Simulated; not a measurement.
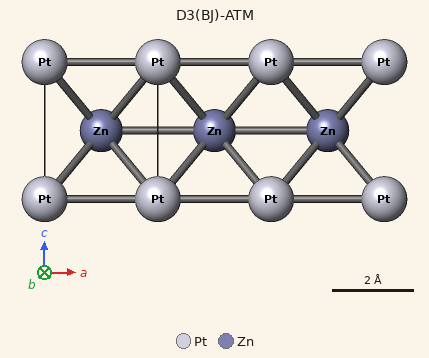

Crystalline ZnPt (set up in P4/mmm), relaxed (cell and atoms) with several dispersion corrections. The picture shows the result with D3(BJ)-ATM. A ball-and-stick model of the cell of the calculation, repeated 3 × 1 × 1 with one cell outlined, seen along the b axis.

Computed with an electronic-structure code: PBEsol, built-in PAW. Settings: plane-wave cutoff 420 eV; k-point mesh 9 × 9 × 8; occupations fermi-dirac; smearing width 0.05 eV; no spin polarisation; cell and atoms relaxed; force threshold 0.01 eV/Å.

| dispersion correction | volume (Å³/atom) | a (Å) | c (Å) |
| --- | --- | --- | --- |
| D3(BJ)-ATM | 13.644 | 2.825 | 3.420 |
| D3(BJ) | ? | ? | ? |
| none | 13.952 | 2.844 | 3.450 |
| D4 | 13.709 | 2.830 | 3.424 |

Question: Estimate the missing row from the others, and compare with the calculation.

Answer: With D3(BJ) the volume is the smallest of the series, below D3(BJ)-ATM (13.644). The calculation gives 13.503 Å³/atom (a = 2.817 Å, c = 3.404 Å). In order of volume: D3(BJ) < D3(BJ)-ATM < D4 < none; the spread is 3.3 %.

Whether another phase lies lower wasn't checked.

Time and hardware: 4 timed runs behind this (inputs of 2 atoms) took 7.8 to 9.4 s of wall time each, on 2 threads of Arm Neoverse V1. For example: PBEsol cell relaxation, 7.8 s; PBEsol+D3(BJ) cell relaxation, 8 s; PBEsol+D4 cell relaxation, 9 s. This isn't a like-for-like benchmark. The hosts were shared, so the times are rough. The program was a development build.
